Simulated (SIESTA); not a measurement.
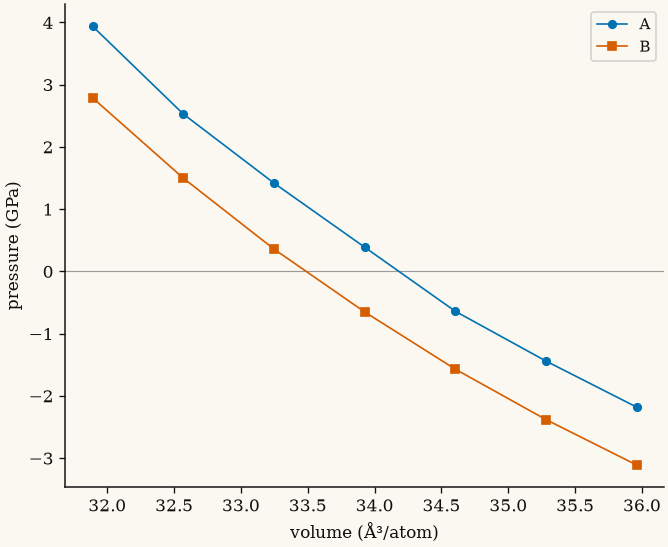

Plotted: pressure against volume, with one curve for each functional, for Te (space group P3_121). The labels are replaced by letters. In alphabetical order the cases are: LDA; PBEsol.

Calculation (SIESTA 5.4.2): DFT in numerical atomic orbitals with pseudopotentials, no spin polarisation; energies at scaled volumes of the given cell, shape and fractions fixed, counted from the fit's minimum, third-order Birch-Murnaghan fit. All runs: no spin polarisation.

- k mesh: 7×7×5
- occupations: Fermi–Dirac
- smearing width: 0.05 eV
- potentials: PseudoDojo 0.4 standard, converted to PSML, two zetas on semicore shells

Which letter stands for which functional?

Answer. A: PBEsol; B: LDA.

Caveats: mulliken charges mean little with such far-reaching orbitals; the atomic fractions, and in a volume scan the shape, are frozen while scaling, which makes layered, chain and framework solids too stiff.

Timing: 16 timed runs behind this (inputs of 3 atoms) took 15 s to 2.5 min of wall time each (median 20 s), on one thread of Arm Neoverse V2 or Intel Xeon 6975P-C (Granite Rapids). The hosts were shared with other jobs, which can slow a run.
